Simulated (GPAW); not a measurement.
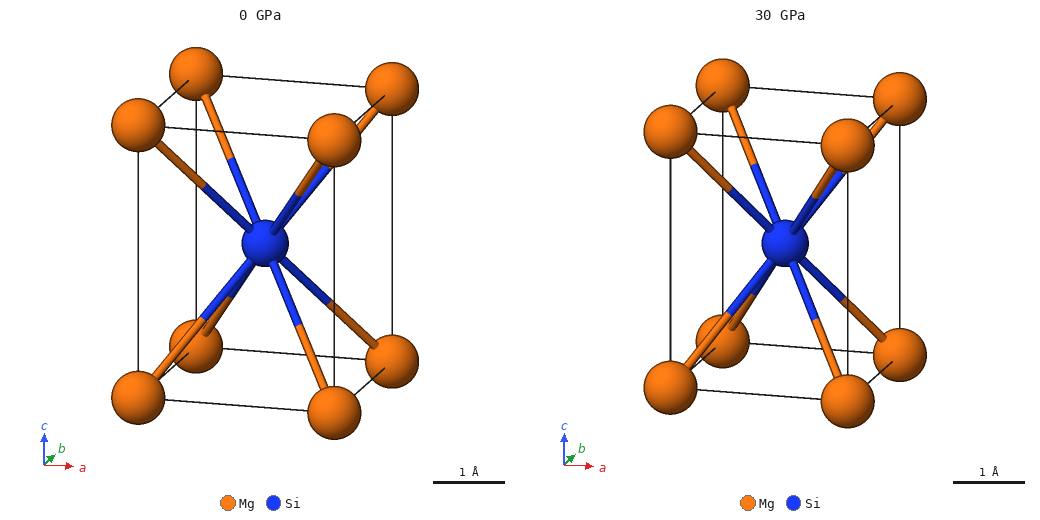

MgSi, CuAu (L1₀) type, space group P4/mmm (No. 123), relaxed (cell and atoms) under a series of hydrostatic pressures; the conventional cell is drawn at the lowest and the highest, to one scale (sticks follow a distance rule). The start was a structure listed in the Materials Project. It needn't be the stable form of this composition.

Alike in all runs: GPAW 26.7.0; functional PBEsol; potentials PAW data sets generated in the run's folder for this functional; cutoff 800 eV; k mesh 8 × 8 × 6 on the run's cell of 2 atoms; occupations fermi-dirac, width 0.05 eV; no spin polarisation; no spin-orbit coupling.

| pressure (GPa) | volume (Å³/atom) | a (Å) | c (Å) |
| --- | --- | --- | --- |
| 0.0 | 16.946 | 2.905 | 4.015 |
| 2.0 | 16.466 | 2.874 | 3.986 |
| 4.9 | 15.898 | 2.839 | 3.944 |
| 10.0 | 15.110 | 2.789 | 3.884 |
| 20.1 | ? | ? | ? |
| 30.0 | 12.993 | 2.626 | 3.769 |

### What equation of state do the given rows imply, and what volume does it predict for the missing row?

The fit gives V0 = 16.93 Å³/atom, B0 = 71 GPa and B0′ = 3.5, which puts the volume at 20.1 GPa at 13.88 Å³/atom. The run gave volume 13.904 Å³/atom; a 2.703 Å; c 3.806 Å.

### Which axis yields most up to 30 GPa?

The a axis: a −9.6 %, c −6.1 %, against −23.3 % in volume.

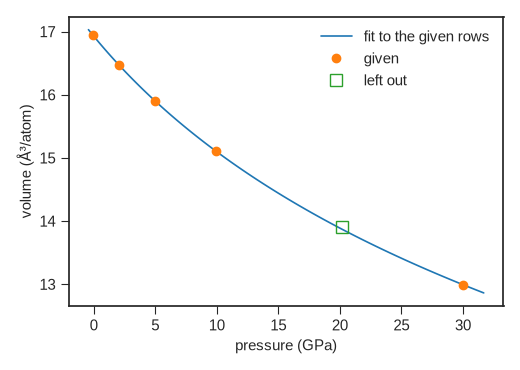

Volume against pressure, with the fit. The structure was kept in its own symmetry, so a change to another phase within this range wouldn't be seen.

Caveat: the grids may change between steps.

Run times: 6 timed runs behind this (PBEsol cell relaxation; inputs of 2 atoms) took 68 s to 2.4 min of wall time each (median 89 s), on one thread of Arm Neoverse V1. The hosts were shared with other jobs, which can slow a run.
